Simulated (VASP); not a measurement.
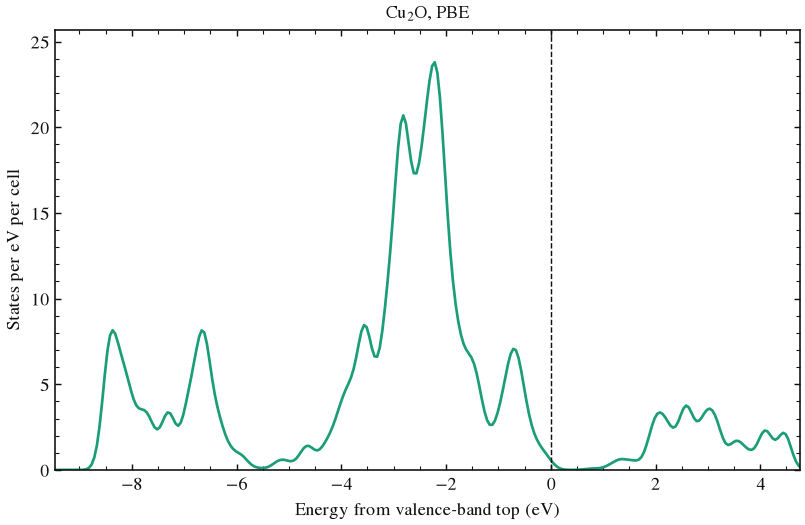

Density of states. Energies are counted from the top of the valence band. The curve is built from the levels of the k mesh with Gaussians 0.3 eV wide, which also blur the band edges.

System: Cu2O, space group Pn-3m, 6 atoms in the cell, hydrostatic strain −4.0%.

Computed with VASP: DFT, PBE, plane waves, PAW, 6×6×6 k mesh, Fermi-Dirac smearing of 0.02 eV.

> Metal or insulator, going by the density of states?

There is a gap; over the k points computed it is 0.76 eV (direct among those points).

> How wide is the upper valence band?

The upper group of valence states starts about 8.6 eV under the valence-band top, with a gap beneath it; it holds about 52 electrons a cell.

The cell is at 27 GPa in this functional.

The PBE single point behind this (6 atoms in its input) took 60 s (wall time) on one MPI rank of Intel Xeon Platinum 8488C. Launch command: `mpirun -np 1 vasp_std`. The host was shared with other jobs, which can slow a run.
